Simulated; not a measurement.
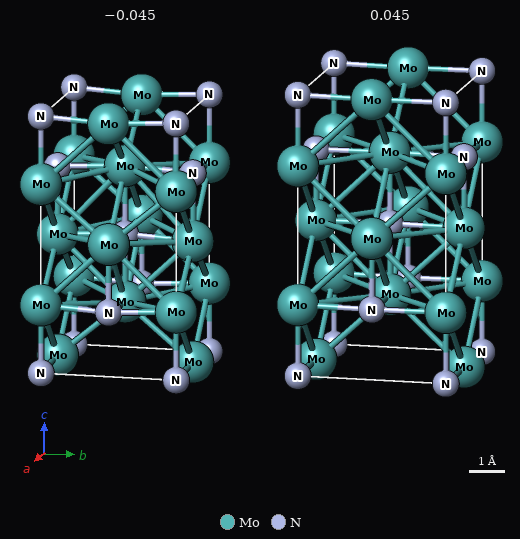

Crystalline Mo2N (set up in I4_1/amd), under equal strain along all axes (cell held, atoms relaxed), with energies (extrapolated to zero smearing) counted from the relaxed crystal, which is the row at zero. The picture shows the first and the last member. Style: ball-and-stick. Shown: the cell of the calculation, slightly off an axis.

Computed with an electronic-structure code: DFT PBEsol, scalar-relativistic, plane waves, PAW. Settings: plane-wave cutoff 420 eV; k-point mesh 8 × 8 × 6; occupations gaussian; smearing width 0.1 eV; no spin polarisation; atoms relaxed in a fixed cell; force threshold 0.008 eV/Å.

| strain | energy (meV/atom) | a (Å) | c (Å) |
| --- | --- | --- | --- |
| −0.045 | 253.32 | 4.024 | 7.597 |
| −0.03 | 106.58 | 4.087 | 7.716 |
| −0.015 | ? | ? | ? |
| 0.0 | 0.00 | 4.213 | 7.955 |
| 0.015 | 22.81 | 4.277 | 8.074 |
| 0.03 | 85.92 | 4.340 | 8.193 |
| 0.045 | 182.00 | 4.403 | 8.313 |

> Fill in the missing row.

A parabola through three neighbouring rows (−0.045, −0.03, 0.0) gives, with Lagrange weights, (−0.3333)(253.32) + (1.0000)(106.58) + (0.3333)(0.00) = 22.15 meV/atom. The calculation gives 25.18 meV/atom (a = 4.150 Å, c = 7.836 Å). The estimate is 3.03 meV/atom too low. From the first member to the last: Mo–Mo 2.618 → 2.996 Å, Mo–Mo 2.767 → 3.027 Å, Mo–Mo 2.854 → 3.114 Å.

The whole series:

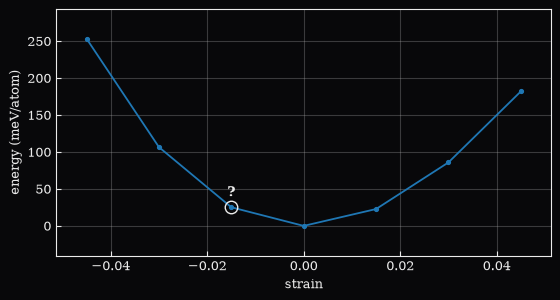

Whether another phase lies lower wasn't checked.

Wall-clock times with 12 atoms in the input, where recorded: PBEsol single point, 54 s; PBEsol relaxation (6 runs), 2.4 to 3.1 min each. They ran on one thread of Arm Neoverse V1. Launch command: `dft run input.yaml --threads 1 --pin off --max-ram 2560MiB --backend cpu --events-out ev --progress --plain --runs-dir out`. The times give a sense of scale, and aren't a controlled comparison. The hosts were shared, so the times are rough. The program was a development build.
